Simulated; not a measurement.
The calculation's input:

```
crystal:
  lattice:
    - [2.8815720821, 0.0, 0.0]
    - [0.0, 2.8815720821, 0.0]
    - [0.0, 0.0, 2.8815720821]
  atoms:
    - { symbol: Ga, position: [0.5, 0.5, 0.5] }
    - { symbol: Co, position: [0.0, 0.0, 0.0], spin: 0.12 }
basis:
  ecutwfc: 420
kpoints:
  mp_grid: { grid: [20, 20, 20] }
  band_path:
    path:
      - [[0.0, 0.0, 0.0], [0.0, 0.5, 0.0], [0.5, 0.5, 0.0], [0.0, 0.0, 0.0], [0.5, 0.5, 0.5], [0.0, 0.5, 0.0]]
      - [[0.5, 0.5, 0.5], [0.5, 0.5, 0.0]]
    npoints: 14
hamiltonian:
  xc: pbe
scf:
  occupations: { method: gaussian, width: 0.1 }
  n_extra_bands: 6
output:
  forces: true
  stress: true
  eigenvalues: true
  populations: true
  dos: { projected: true, de: 0.02, nscf_kmesh: { grid: [24, 24, 24] } }
  bader: true
  write_density: true
  write_potential: true
  elf: true
  volumetric_format: npy
magnetization:
  spin_polarized: true
checkpoint:
  read: start.run
  write: ck
  compress: false
  write_wavefunctions: false
  write_every: 100000
```

Launched as:

```sh
dft run input.yaml --threads 1 --pin off --max-ram 2560MiB --backend cpu --events-out ev --progress --plain --runs-dir out
```

Below, planes, directions and counts refer to the conventional cell (a = 2.88 Å, b = 2.88 Å, c = 2.88 Å, α = 90.00°, β = 90.00°, γ = 90.00°).

Space group Pm-3m; a structure taken from a database or generated by program, which may or may not match a known phase; spin-polarised.

Theory: DFT PBE, scalar-relativistic, plane waves, PAW.

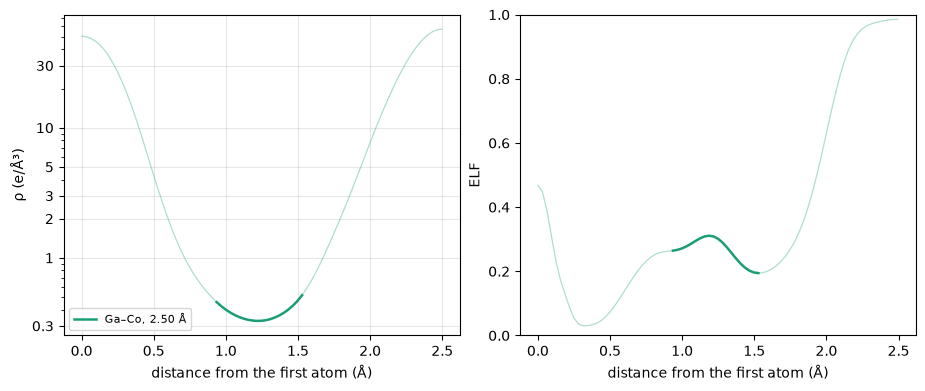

GaCo. Valence charge density (pseudo) and electron localisation function along straight lines between neighbouring atoms. Thin, pale parts lie inside the atomic spheres.

In a PAW calculation such maps are meaningful between the atoms, not at the nuclei.

### What can be read from the curves?

Ga–Co (2.50 Å): ρ at the midpoint is about 0.33 e/Å³; the ELF is about 0.30 at the midpoint.

The run behind this (2 atoms in its input, 2 SCF iterations) took 39 s (wall time) on one thread of Arm Neoverse V2, with a peak memory of 0.49 GiB. The host was shared, and the program was a development build.
